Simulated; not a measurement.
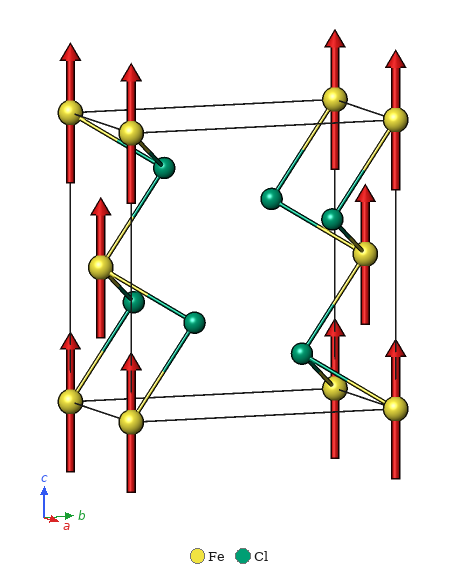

Shown here is a ball-and-stick view of the crystal, taken slightly off an axis. The lines enclose the simulation cell; boundary atoms appear with their images. Arrows are the site magnetic moments above 0.25 μB (those induced on non-metal atoms are left out); longer means larger, and red and blue are up and down (without spin-orbit coupling the axis itself is arbitrary).

This is the state reached for FeCl$_{2}$. The calculation: DFT PBE+D3(BJ), scalar-relativistic, plane waves, PAW, with wavefunction cutoff 420 eV, a 10×6×6 grid in reciprocal space, Gaussian smearing of 0.1 eV, collinear spins.

Read the magnetic state from the picture.

Answer. Ferromagnetic (within this cell). Site moments: 2 Fe +3.5 μB. The net spin moment of the whole cell is 8.0 μB, including what lies between the atoms and on sites without an arrow.

The structure was taken from a structure as deposited in the Crystallography Open Database, with elements exchanged, so it need not be a known form of the compound. The geometry was optimised with the program, DFT PBE+D3(BJ), scalar-relativistic, plane waves, PAW.

The PBE+D3(BJ) cell relaxation behind this (6 atoms in its input) took 94 s on one thread of Intel Xeon 6975P-C (Granite Rapids), with a peak memory of 1.1 GiB. Command: `dft run input.yaml --threads 1 --pin off --max-ram 2560MiB --backend cpu --events-out ev --progress --plain --runs-dir out`. The host was shared, so the time is rough. The program was a development build.
